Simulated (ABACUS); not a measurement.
## Run report: BaF$_{2}$, band-structure run

System: BaF$_{2}$ (3 atoms in the cell).
Method: Kohn-Sham DFT of a periodic cell, r2SCAN, SG15 ONCV 1.2 PBE, no spin polarisation (ABACUS 3.10.1).

The structure derives from an entry of the Crystallography Open Database. It belongs to a series of runs on one base structure; here: bands on the converged density.

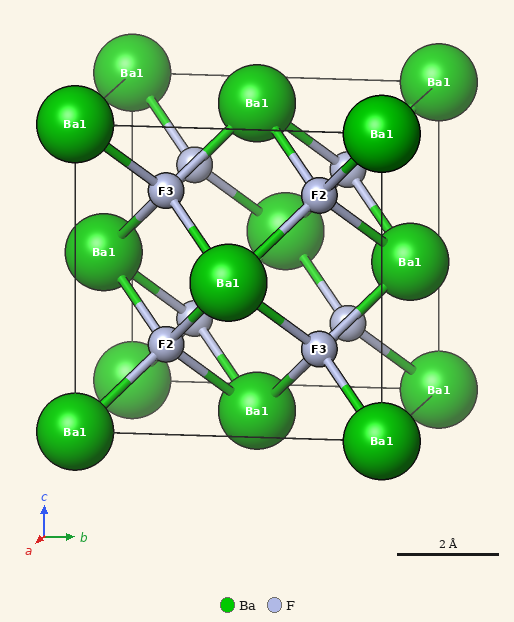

**Figure 1.** The structure as given in the input (ball-and-stick view of the cell 4 times as large as that of the calculation, set on its symmetry axes, seen slightly off an axis; atoms are numbered from 1 in the order of the input). Near neighbours in the crystal (not all of them lie inside the picture): Ba has 8 F at 2.68 Å; F has 4 Ba at 2.68 Å.

### The input
```
INPUT_PARAMETERS
suffix              BaF2
calculation         nscf
basis_type          pw
pseudo_dir          ./
symmetry            -1
dft_functional      MGGA_X_R2SCAN+MGGA_C_R2SCAN
ecutwfc             97.0
pseudo_rcut         10
nspin               1
nbands              22
ks_solver           dav
smearing_method     fd
smearing_sigma      0.00367493
scf_thr             1e-08
scf_nmax            100
mixing_type         broyden
mixing_beta         0.7
mixing_tau          1
init_chg            file
pw_diag_thr         1e-07
out_band            1
kpar                4
```

### File STRU
```
ATOMIC_SPECIES
Ba 137.3270 Ba_ONCV_PBE-1.2.upf
F 18.9984 F_ONCV_PBE-1.2.upf

LATTICE_CONSTANT
8.2848101991

LATTICE_VECTORS
0.0000000000 0.7071067812 0.7071067812
0.7071067812 0.0000000000 0.7071067812
0.7071067812 0.7071067812 0.0000000000

ATOMIC_POSITIONS
Cartesian

Ba
0.0
1
0.0000000000 0.0000000000 0.0000000000 1 1 1

F
0.0
2
1.0606601718 1.0606601718 1.0606601718 1 1 1
0.3535533906 0.3535533906 0.3535533906 1 1 1
```

### File KPT
```
K_POINTS
12
Line
0.00000000 0.00000000 0.00000000 10 // G
0.50000000 0.00000000 0.50000000 10 // X
0.50000000 0.25000000 0.75000000 10 // W
0.37500000 0.37500000 0.75000000 10 // K
0.00000000 0.00000000 0.00000000 10 // G
0.50000000 0.50000000 0.50000000 10 // L
0.62500000 0.25000000 0.62500000 10 // U
0.50000000 0.25000000 0.75000000 10 // W
0.50000000 0.50000000 0.50000000 10 // L
0.37500000 0.37500000 0.75000000 1 // K
0.62500000 0.25000000 0.62500000 10 // U
0.50000000 0.00000000 0.50000000 1 // X
```

Run as:
```bash
OMP_NUM_THREADS=1 mpirun -np 4 abacus > log
```

### The program's output
```
ABACUS v3.10.1

               Atomic-orbital Based Ab-initio Computation at UStc

 ------------------------------------------------------------------------------------

 READING GENERAL INFORMATION
                           global_out_dir = OUT.BaF2/
                           global_in_card = INPUT
                               pseudo_dir = ./
                              orbital_dir =
                                    DSIZE = 4
                                    GSIZE = 1

 READING UNITCELL INFORMATION
                                    ntype = 2
                  lattice constant (Bohr) = 8.28481
              lattice constant (Angstrom) = 4.38413

 READING ATOM TYPE 1
                               atom label = Ba
                      L=0, number of zeta = 1
                      L=1, number of zeta = 1
                      L=2, number of zeta = 1
             number of atom for this type = 1

 READING ATOM TYPE 2
                               atom label = F
                      L=0, number of zeta = 1
                      L=1, number of zeta = 1
                      L=2, number of zeta = 1
             number of atom for this type = 2

                        TOTAL ATOM NUMBER = 3
CARTESIAN COORDINATES ( UNIT =       8.284810199100 Bohr ).
    atom                   x                   y                   z     mag                  vx                  vy                  vz
tauc_Ba1            0.0000000000        0.0000000000        0.0000000000  0.0000        0.0000000000        0.0000000000        0.0000000000
tauc_F1            1.0606601718        1.0606601718        1.0606601718  0.0000        0.0000000000        0.0000000000        0.0000000000
tauc_F2            0.3535533906        0.3535533906        0.3535533906  0.0000        0.0000000000        0.0000000000        0.0000000000

                          Volume (Bohr^3) = 402.099
                             Volume (A^3) = 59.5848

 Lattice vectors: (Cartesian coordinate: in unit of a_0)
                   +0           +0.707107           +0.707107
            +0.707107                  +0           +0.707107
            +0.707107           +0.707107                  +0
 Reciprocal vectors: (Cartesian coordinate: in unit of 2 pi/a_0)
            -0.707107           +0.707107           +0.707107
            +0.707107           -0.707107           +0.707107
            +0.707107           +0.707107           -0.707107
 The esolver type has been set to : ksdft_pw

                PAO radial cut off (Bohr) = 10

 Read in pseudopotential file is Ba_ONCV_PBE-1.2.upf
                     pseudopotential type = NC
          exchange-correlation functional = PBE
                 nonlocal core correction = 0
                        valence electrons = 10
                                     lmax = 3
                           number of zeta = 0
                     number of projectors = 8
                           L of projector = 0
                           L of projector = 0
                           L of projector = 1
                           L of projector = 1
                           L of projector = 2
                           L of projector = 2
                           L of projector = 3
                           L of projector = 3
 XC functional updated to : MGGA_X_R2SCAN+MGGA_C_R2SCAN
          exchange-correlation functional = MGGA_X_R2SCAN+MGGA_C_R2SCAN
                PAO radial cut off (Bohr) = 10

 Read in pseudopotential file is F_ONCV_PBE-1.2.upf
                     pseudopotential type = NC
          exchange-correlation functional = PBE
                 nonlocal core correction = 0
                        valence electrons = 7
                                     lmax = 1
                           number of zeta = 0
                     number of projectors = 4
                           L of projector = 0
                           L of projector = 0
                           L of projector = 1
                           L of projector = 1
 XC functional updated to : MGGA_X_R2SCAN+MGGA_C_R2SCAN
          exchange-correlation functional = MGGA_X_R2SCAN+MGGA_C_R2SCAN
     initial pseudo atomic orbital number = 0

 SETUP THE ELECTRONS NUMBER
            electron number of element Ba = 10
      total electron number of element Ba = 10
             electron number of element F = 7
       total electron number of element F = 14
            AUTOSET number of electrons:  = 24
                           occupied bands = 12
                                   NBANDS = 22
                                   NLOCAL = 27

%%%%%%%%%%%%%%%%%%%%%%%%%%%%%%%%%%%%%%%%%%%%%%%%%%%%%%%%%%%%%%%%%%%%%%%%%%%%%%%%%%%%%%%%%%%%%%%%%%%%%%%%%%
 Warning: the number of valence electrons in pseudopotential > 2 for Ba: [Xe] 6s2
 Pseudopotentials with additional electrons can yield (more) accurate outcomes, but may be less efficient.
 If you're confident that your chosen pseudopotential is appropriate, you can safely ignore this warning.
%%%%%%%%%%%%%%%%%%%%%%%%%%%%%%%%%%%%%%%%%%%%%%%%%%%%%%%%%%%%%%%%%%%%%%%%%%%%%%%%%%%%%%%%%%%%%%%%%%%%%%%%%%

 SETUP THE PLANE WAVE BASIS
 energy cutoff for charge/potential (unit:Ry) = 388
            fft grid for charge/potential = [ 54, 54, 54 ]
                        fft grid division = [ 1, 1, 1 ]
        big fft grid for charge/potential = [ 54, 54, 54 ]
                                     nbxx = 157464
                                     nrxx = 157464

 SETUP PLANE WAVES FOR CHARGE/POTENTIAL
                    number of plane waves = 51733
                         number of sticks = 1813

 PARALLEL PW FOR CHARGE/POTENTIAL
     PROC   COLUMNS(POT)             PW
        1           1813          51733
 --------------- sum -------------------
        1           1813          51733
                            number of |g| = 453
                                  max |g| = 674
                                  min |g| = 0

----------- Double Check Mixing Parameters Begin ------------
mixing_type: broyden
mixing_beta: 0.7
mixing_gg0: 1
mixing_gg0_min: 0.1
mixing_ndim: 8
----------- Double Check Mixing Parameters End ------------

 SETUP K-POINTS
                                    nspin = 1
                                   nkstot = 102
K-POINTS DIRECT COORDINATES
 KPOINTS    DIRECT_X    DIRECT_Y    DIRECT_Z  WEIGHT
       1  0.00000000  0.00000000  0.00000000  1.0000
       2  0.05000000  0.00000000  0.05000000  1.0000
       3  0.10000000  0.00000000  0.10000000  1.0000
       4  0.15000000  0.00000000  0.15000000  1.0000
       5  0.20000000  0.00000000  0.20000000  1.0000
       6  0.25000000  0.00000000  0.25000000  1.0000
       7  0.30000000  0.00000000  0.30000000  1.0000
       8  0.35000000  0.00000000  0.35000000  1.0000
       9  0.40000000  0.00000000  0.40000000  1.0000
      10  0.45000000  0.00000000  0.45000000  1.0000
      11  0.50000000  0.00000000  0.50000000  1.0000
      12  0.50000000  0.02500000  0.52500000  1.0000
      13  0.50000000  0.05000000  0.55000000  1.0000
      14  0.50000000  0.07500000  0.57500000  1.0000
      15  0.50000000  0.10000000  0.60000000  1.0000
      16  0.50000000  0.12500000  0.62500000  1.0000
      17  0.50000000  0.15000000  0.65000000  1.0000
      18  0.50000000  0.17500000  0.67500000  1.0000
      19  0.50000000  0.20000000  0.70000000  1.0000
      20  0.50000000  0.22500000  0.72500000  1.0000
      21  0.50000000  0.25000000  0.75000000  1.0000
      22  0.48750000  0.26250000  0.75000000  1.0000
      23  0.47500000  0.27500000  0.75000000  1.0000
      24  0.46250000  0.28750000  0.75000000  1.0000
      25  0.45000000  0.30000000  0.75000000  1.0000
      26  0.43750000  0.31250000  0.75000000  1.0000
      27  0.42500000  0.32500000  0.75000000  1.0000
      28  0.41250000  0.33750000  0.75000000  1.0000
      29  0.40000000  0.35000000  0.75000000  1.0000
      30  0.38750000  0.36250000  0.75000000  1.0000
[... 72 further k points ...]

           k-point number in this process = 26
       minimum distributed K point number = 25

[... K-POINTS CARTESIAN COORDINATES: 26 rows ...]

[... K-POINTS DIRECT COORDINATES: 26 rows ...]

 SETUP PLANE WAVES FOR WAVE FUNCTIONS
     energy cutoff for wavefunc (unit:Ry) = 97
              fft grid for wave functions = [ 54, 54, 54 ]
                    number of plane waves = 7799
                         number of sticks = 511

 PARALLEL PW FOR WAVE FUNCTIONS
     PROC   COLUMNS(POT)             PW
        1            511           7799
 --------------- sum -------------------
        1            511           7799

 SETUP NONLOCAL PSEUDOPOTENTIALS IN PLANE WAVE BASIS
 Ba non-local projectors:
 projector 1 L=0
 projector 2 L=0
 projector 3 L=1
 projector 4 L=1
 projector 5 L=2
 projector 6 L=2
 projector 7 L=3
 projector 8 L=3
 F non-local projectors:
 projector 1 L=0
 projector 2 L=0
 projector 3 L=1
 projector 4 L=1
      TOTAL NUMBER OF NONLOCAL PROJECTORS = 48

 Init Non-Local PseudoPotential table :
 Init Non-Local-Pseudopotential done.

                                     npwx = 6588

 -------------------------------------------
 NONSELF-CONSISTENT
 -------------------------------------------
                                 init_chg = file
 try to read charge from file
 Read in the charge density: OUT.BaF2//BaF2-CHARGE-DENSITY.restart
 try to read kinetic energy density from file
 Read in the kinetic energy density: OUT.BaF2//BaF2-TAU-DENSITY.restart

 PW ALGORITHM --------------- ION=   1  ELEC=   1--------------------------------

 k(1/102) Iter steps (avg)=28 threshold=1e-07

 k(2/102) Iter steps (avg)=27 threshold=1e-07

 k(3/102) Iter steps (avg)=26 threshold=1e-07
 k(4/102) Iter steps (avg)=26 threshold=1e-07

 k(5/102) Iter steps (avg)=26 threshold=1e-07
 k(6/102) Iter steps (avg)=24 threshold=1e-07
 k(7/102) Iter steps (avg)=24 threshold=1e-07
 k(8/102) Iter steps (avg)=25 threshold=1e-07
 k(9/102) Iter steps (avg)=25 threshold=1e-07
 k(10/102) Iter steps (avg)=23 threshold=1e-07
 k(11/102) Iter steps (avg)=23 threshold=1e-07
 k(12/102) Iter steps (avg)=21 threshold=1e-07
 k(13/102) Iter steps (avg)=22 threshold=1e-07

 k(14/102) Iter steps (avg)=23 threshold=1e-07

 k(15/102) Iter steps (avg)=23 threshold=1e-07

 k(16/102) Iter steps (avg)=24 threshold=1e-07

 k(17/102) Iter steps (avg)=22 threshold=1e-07

 k(18/102) Iter steps (avg)=25 threshold=1e-07

 k(19/102) Iter steps (avg)=26 threshold=1e-07

 k(20/102) Iter steps (avg)=25 threshold=1e-07

 k(21/102) Iter steps (avg)=24 threshold=1e-07
 k(22/102) Iter steps (avg)=26 threshold=1e-07
 k(23/102) Iter steps (avg)=25 threshold=1e-07
 k(24/102) Iter steps (avg)=24 threshold=1e-07
 k(25/102) Iter steps (avg)=25 threshold=1e-07
 k(26/102) Iter steps (avg)=23 threshold=1e-07
[... levels at 26 k points of this process ...]

 Density error is 0.00000000000
                          Error Threshold = 1.00000000000e-07
----------------------------------------------------------
     Energy           Rydberg                 eV
----------------------------------------------------------
 E_KohnSham     -147.6541977877      -2008.9384235311
 E_KS(sigma->0) -147.6541977877      -2008.9384235311
 E_Harris       -147.6541977877      -2008.9384235311
 E_band         -8.9760853856        -122.1259069792
 E_one_elec     -57.9162866373       -787.9915052689
 E_Hartree      42.3325979450        575.9645431947
 E_xc           -26.3102954986       -357.9699348445
 E_Ewald        -105.7602135967      -1438.9415266124
 E_entropy(-TS) -0.0000000000        -0.0000000000
 E_descf        0.0000000000         0.0000000000
 E_exx          0.0000000000         0.0000000000
 E_Fermi        0.3133241413         4.2629936430
----------------------------------------------------------

 charge density convergence is achieved
 final etot is -2008.9384235 eV
 EFERMI = 4.2629936430 eV

 STATE ENERGY(eV) AND OCCUPATIONS    NSPIN == 1
 1/26 kpoint (Cartesian) = 0.0000 0.0000 0.0000 (6423 pws)
       1       -21.1292      0.0196078
       2       -17.6885      0.0196078
       3       -17.5439      0.0196078
       4       -5.30104      0.0196078
       5       -5.30104      0.0196078
       6       -5.30104      0.0196078
       7        1.08554      0.0196078
       8        1.08554      0.0196078
       9        1.08554      0.0196078
      10        2.44096      0.0196078
      11        2.44096      0.0196078
      12        2.44096      0.0196078
      13        9.89843    2.20616e-51
      14        12.5776    1.18287e-74
      15        12.5776    1.18287e-74
      16        14.9134        0.00000
      17        14.9134        0.00000
      18        14.9134        0.00000
      19        17.3690        0.00000
      20        17.3690        0.00000
      21        17.3690        0.00000
      22        19.4430        0.00000

 2/26 kpoint (Cartesian) = 0.0000 0.070711 0.0000 (6451 pws)
       1       -21.1215      0.0196078
       2       -17.6912      0.0196078
       3       -17.5534      0.0196078
       4       -5.31174      0.0196078
       5       -5.31174      0.0196078
       6       -5.29796      0.0196078
       7        1.10395      0.0196078
       8        1.10395      0.0196078
       9        1.11307      0.0196078
      10        2.39998      0.0196078
      11        2.44540      0.0196078
      12        2.44540      0.0196078
      13        9.97627    4.65060e-52
      14        12.5401    2.50029e-74
      15        12.6030    7.11786e-75
      16        14.8524        0.00000
      17        14.9233        0.00000
      18        14.9233        0.00000
      19        17.3779        0.00000
      20        17.3779        0.00000
      21        17.3816        0.00000
      22        19.4567        0.00000

 3/26 kpoint (Cartesian) = 0.0000 0.14142 0.0000 (6467 pws)
       1       -21.0988      0.0196078
       2       -17.6993      0.0196078
       3       -17.5813      0.0196078
       4       -5.34253      0.0196078
       5       -5.34253      0.0196078
       6       -5.28888      0.0196078
       7        1.15793      0.0196078
       8        1.15793      0.0196078
       9        1.19388      0.0196078
      10        2.28397      0.0196078
      11        2.45739      0.0196078
      12        2.45739      0.0196078
      13        10.1985    5.45643e-54
      14        12.4368    1.97475e-73
      15        12.6784    1.57399e-75
      16        14.6767        0.00000
      17        14.9527        0.00000
      18        14.9527        0.00000
      19        17.4012        0.00000
      20        17.4012        0.00000
      21        17.4337        0.00000
      22        19.3956        0.00000

 4/26 kpoint (Cartesian) = 0.0000 0.21213 0.0000 (6467 pws)
       1       -21.0627      0.0196078
       2       -17.7118      0.0196078
       3       -17.6253      0.0196078
       4       -5.38968      0.0196078
       5       -5.38968      0.0196078
       6       -5.27432      0.0196078
       7        1.24394      0.0196078
       8        1.24394      0.0196078
       9        1.32253      0.0196078
      10        2.11111      0.0196078
      11        2.47308      0.0196078
      12        2.47308      0.0196078
      13        10.5241    8.11131e-57
      14        12.3072    2.63961e-72
      15        12.8016    1.34024e-76
      16        14.4063        0.00000
      17        15.0014        0.00000
      18        15.0014        0.00000
      19        17.4297        0.00000
      20        17.4297        0.00000
      21        17.5528        0.00000
      22        19.2206        0.00000

 5/26 kpoint (Cartesian) = 0.0000 0.28284 0.0000 (6478 pws)
       1       -21.0158      0.0196078
       2       -17.7275      0.0196078
       3       -17.6822      0.0196078
       4       -5.44779      0.0196078
       5       -5.44779      0.0196078
       6       -5.25525      0.0196078
       7        1.35663      0.0196078
       8        1.35663      0.0196078
       9        1.48982      0.0196078
      10        1.90497      0.0196078
      11        2.48675      0.0196078
      12        2.48675      0.0196078
      13        10.8423    1.39775e-59
      14        12.2694    5.62230e-72
      15        12.9681    4.79180e-78
      16        14.0696    1.29707e-87
      17        15.0685        0.00000
      18        15.0685        0.00000
      19        17.4485        0.00000
      20        17.4485        0.00000
      21        17.7531        0.00000
      22        18.9826        0.00000

 6/26 kpoint (Cartesian) = 0.0000 0.35355 0.0000 (6454 pws)
       1       -20.9620      0.0196078
       2       -17.7471      0.0196078
       3       -17.7448      0.0196078
       4       -5.51059      0.0196078
       5       -5.51059      0.0196078
       6       -5.23313      0.0196078
       7        1.48952      0.0196078
       8        1.48952      0.0196078
       9        1.68276      0.0196078
      10        1.68929      0.0196078
      11        2.49167      0.0196078
      12        2.49167      0.0196078
      13        10.9499    1.62478e-60
      14        12.5430    2.36158e-74
      15        13.1710    8.29396e-80
      16        13.6990    2.15128e-84
      17        15.1515        0.00000
      18        15.1515        0.00000
      19        17.4413        0.00000
      20        17.4413        0.00000
      21        18.0256        0.00000
      22        18.6930        0.00000

[... levels at 20 further k points ...]

 --------------------------------------------
 !FINAL_ETOT_IS -2008.938423531083 eV
 --------------------------------------------

 Output bands in file: OUT.BaF2/BANDS_1.dat
```

### Summary

| quantity | value |
| --- | --- |
| outcome | converged |
| space group (tolerance 0.01 Å) | Fm-3m (225) |
| electrons treated | 24 |
| Fermi energy of the self-consistent step | 4.253 eV |
| gap on the band path | 7.36 eV |
| hardware | 4 threads of Intel Xeon @ 2.50GHz (Skylake/Cascade Lake), 16 GiB of memory available, shared host |
| wall time | 3.1 min (CPU time 12 min) |
| peak memory | 0.76 GiB |
